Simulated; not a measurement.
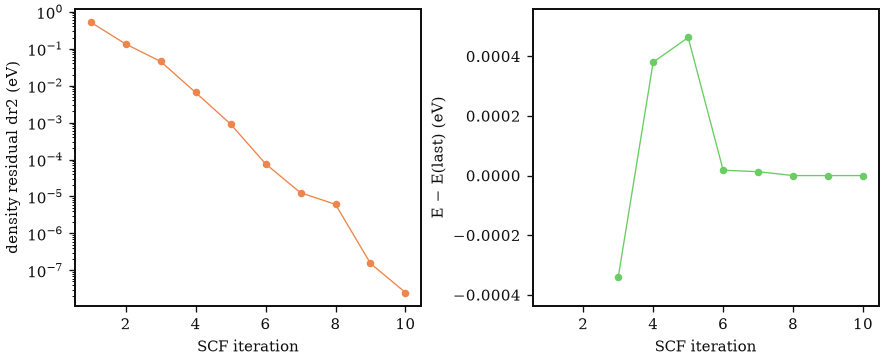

The plot shows the SCF iterations of a calculation: density residual dr2, Harris–Foulkes energy less its last value. The starting density is a sum of atomic densities corrected by a trained network. The first two energies lie far off the scale and aren't drawn.

ZrO$_{2}$ (9 atoms in the cell), run with an electronic-structure code.

```
crystal:
  lattice:
    - [2.5578982136, -2.5578982136, 0.0]
    - [2.5578982136, 0.0, -2.5578982136]
    - [6.1389557126, 4.0926371418, 5.1157964272]
  atoms:
    - { symbol: Zr, position: [0.66666, 0.0, 0.83335] }
    - { symbol: Zr, position: [0.1333266667, 0.3333333333, 0.5000166667] }
    - { symbol: Zr, position: [0.5999933333, 0.6666666667, 0.1666833333] }
    - { symbol: O, position: [0.4999933333, 0.6666666667, 0.4166833333] }
    - { symbol: O, position: [0.96666, 0.0, 0.08335] }
    - { symbol: O, position: [0.0333266667, 0.3333333333, 0.7500166667] }
    - { symbol: O, position: [0.2999933333, 0.6666666667, 0.9166833333] }
    - { symbol: O, position: [0.76666, 0.0, 0.58335] }
    - { symbol: O, position: [0.2333266667, 0.3333333333, 0.2500166667] }
basis:
  ecutwfc: 420
kpoints:
  mp_grid: { grid: [1, 1, 1] }
hamiltonian:
  xc: pbe
scf:
  occupations: { method: gaussian, width: 0.05 }
  max_iter: 60
output:
  forces: true
  eigenvalues: true
  stress: true
```

Command:
```bash
dft run input.yaml --threads 2 --pin off --max-ram 5120MiB --backend cpu --events-out ev --progress --plain --runs-dir out
```

Question: Did the calculation converge?

Answer: It converged, after 10 iterations. The residual falls at every step.

Question: Is anything amiss with this input?

Answer: The input holds a fault (one k-point for a small cell). The SCF closed all the same, which doesn't make the results meaningful for the real system.
